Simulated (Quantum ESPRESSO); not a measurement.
**Energy of W along an even scaling of the cell**

System: W (Im-3m, 1 atom in the cell).
Method: Kohn-Sham DFT of a periodic cell, r2SCAN, SG15 PBE 1.2, no spin polarisation (Quantum ESPRESSO 7.5).

The 7 runs differ only in the geometry, by an even scaling of the cell at fixed fractional positions. The structure derives from an entry of the Crystallography Open Database.

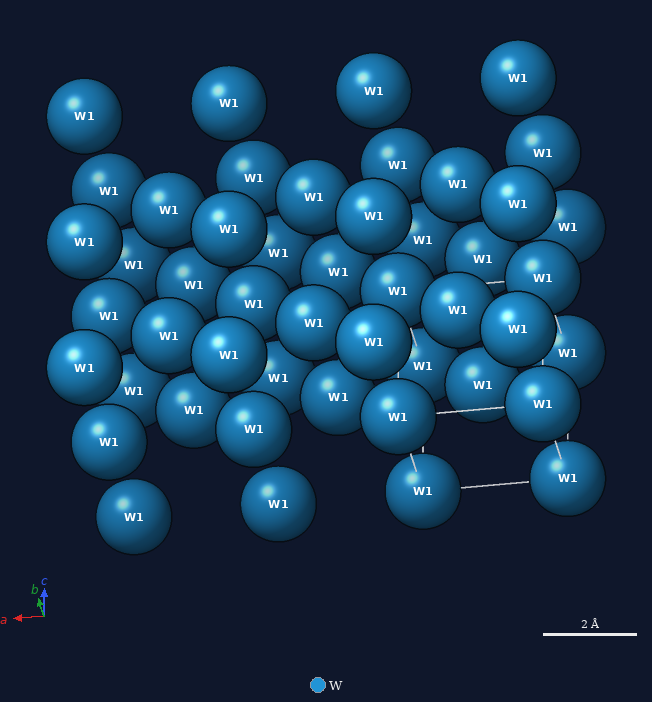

Figure 1. The structure of run 4 (spheres-only view of the cell 2 times as large as that of the calculation, set on its symmetry axes, repeated 3 × 2 × 2, seen at an oblique angle; atoms are numbered from 1 in the order of the input).

**Input of run 4**
```
&CONTROL
  calculation = 'scf'
  prefix = 'pwscf'
  outdir = './tmp'
  pseudo_dir = './pseudo'
  tprnfor = .true.
  tstress = .true.
  disk_io = 'nowf'
/
&SYSTEM
  ibrav = 0
  nat = 1
  ntyp = 1
  ecutwfc = 75
  nbnd = 21
  input_dft = 'r2scan'
  occupations = 'smearing'
  smearing = 'fd'
  degauss = 0.00367493
  nosym = .true.
  nr1 = 32
  nr2 = 32
  nr3 = 32
/
&ELECTRONS
  conv_thr = 1d-08
  electron_maxstep = 120
  mixing_beta = 0.5
/
ATOMIC_SPECIES
W    183.8400 W_ONCV_PBE-1.2.upf
CELL_PARAMETERS angstrom
  -1.5823450000    1.5823450000    1.5823450000
   1.5823450000   -1.5823450000    1.5823450000
   1.5823450000    1.5823450000   -1.5823450000
ATOMIC_POSITIONS crystal
W      0.0000000000    0.0000000000    0.0000000000
K_POINTS automatic
9 9 9 0 0 0
```

Command:
```bash
OMP_NUM_THREADS=1 mpirun -n 2 pw.x -nk 2 -in pw.in > pw.out
```

Run 3 differs from it as follows:
```diff
-  -1.5823450000    1.5823450000    1.5823450000
-   1.5823450000   -1.5823450000    1.5823450000
-   1.5823450000    1.5823450000   -1.5823450000
+  -1.5717249149    1.5717249149    1.5717249149
+   1.5717249149   -1.5717249149    1.5717249149
+   1.5717249149    1.5717249149   -1.5717249149
```

**Results, with one run withheld**

```tsv
run	volume per atom (Å³)	free energy per atom, from the lowest run given (meV)	pressure (GPa)
1	14.897	9.41	8.46
2	15.214	0.00	1.08
3	15.531	?	?
4	15.848	21.50	−11.58
5	16.165	49.74	−16.95
6	16.482	88.02	−21.79
7	16.798	135.27	−26.02
```

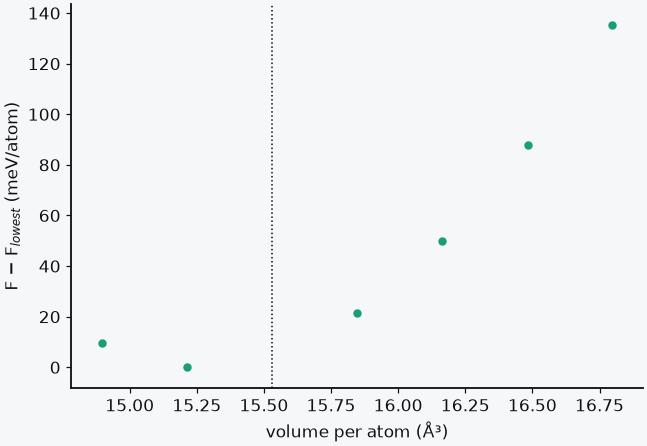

Figure 2. Free energy per atom of the runs given; the dotted line marks run 3.

Fit the runs given and predict run 3.

A cubic polynomial in V^(−2/3) (the Birch–Murnaghan form), fitted to the 6 runs given, misses them by at most 0.02 meV per atom. With x = V^(−2/3) − 0.15830 Å⁻², it reads F = 23.663 − 11316 x + 1.3402e+06 x² + 6.8706e+05 x³ (meV per atom). At run 3 it gives 4.51 meV per atom, and the run itself gives 4.50. The slope of the fit gives a pressure −dF/dV of −5.55 GPa there, and the run prints −5.59 GPa. The fit has its minimum at 15.265 Å³ per atom, where V d²F/dV² gives 332 GPa: the bulk modulus at this level, since symmetry fixes the shape and the positions.

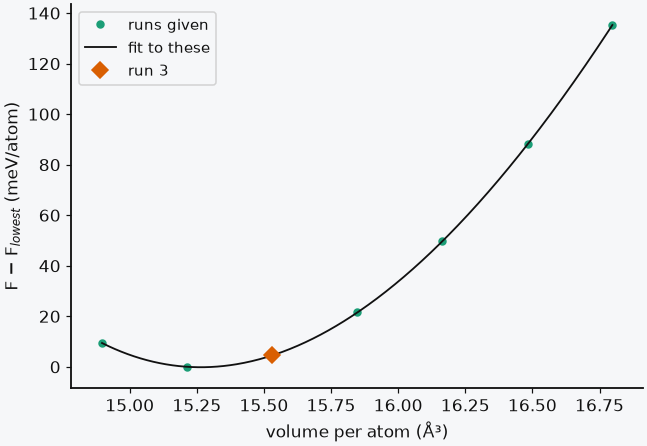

Figure 3. The fit and the withheld run.

**Some lines of the output (run 3)**
```
[...]
     total energy              =    -542.57438615 Ry
     total energy              =    -542.79497300 Ry
     total energy              =    -542.80444163 Ry
     total energy              =    -542.80493817 Ry
     total energy              =    -542.80495766 Ry
     total energy              =    -542.80496162 Ry
     total energy              =    -542.80496190 Ry
     total energy              =    -542.80496191 Ry
     total energy              =    -542.80496192 Ry
     the Fermi energy is    35.6958 ev
!    total energy              =    -542.80496192 Ry
     The total energy is F=E-TS. E is the sum of the following terms:
     Computing stress (Cartesian axis) and pressure
          total   stress  (Ry/bohr**3)                   (kbar)     P=      -55.85
```

Notes: Further notes kept with the run: potentials made for another functional. Points of doubt noted for this run: coarse mesh; potentials made for another functional. Spin–orbit coupling is left out, which matters for W.

Time and hardware: 7 timed runs behind this (r2SCAN single point) took 2.3 to 2.7 min of wall time each (median 2.4 min), on 2 MPI ranks of Arm Neoverse V2. The hosts were shared with other jobs, which can slow a run.
